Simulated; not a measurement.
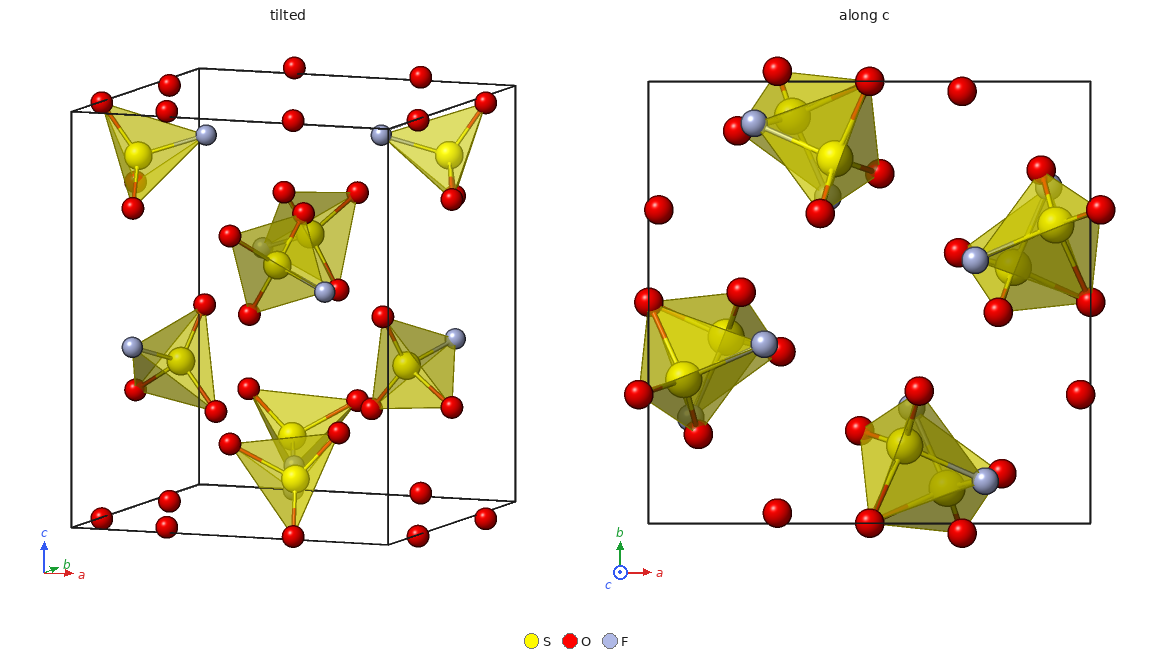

Polyhedral drawing of the structure, looking slightly off an axis and along the c axis. The parallelepiped is the conventional unit cell.

Summary of the structure:

- Composition: S2O5F2.
- It is primitive tetragonal, space group P-42_1c (No. 114).
- Atoms per cell: 36 (8 S, 20 O, 8 F).
- The coordination shell of S holds three O and one F in a distorted tetrahedral arrangement. F bonds to one S. O takes three kinds of site: 4d with two S in a bent arrangement; 8e with one S; 8e with one S.
- The bonds build separate S2O5F2 groups.

The initial geometry was a structure as deposited in the Crystallography Open Database. The atoms were relaxed in a fixed cell with the program, DFT, PBE, plane-wave PAW, scalar-relativistic.

Run time: the run behind this (36 atoms in its input) took 3.2 min on one thread of Intel Xeon Platinum 8488C (Sapphire Rapids). The host was shared, so the time is rough. The program was a development build.
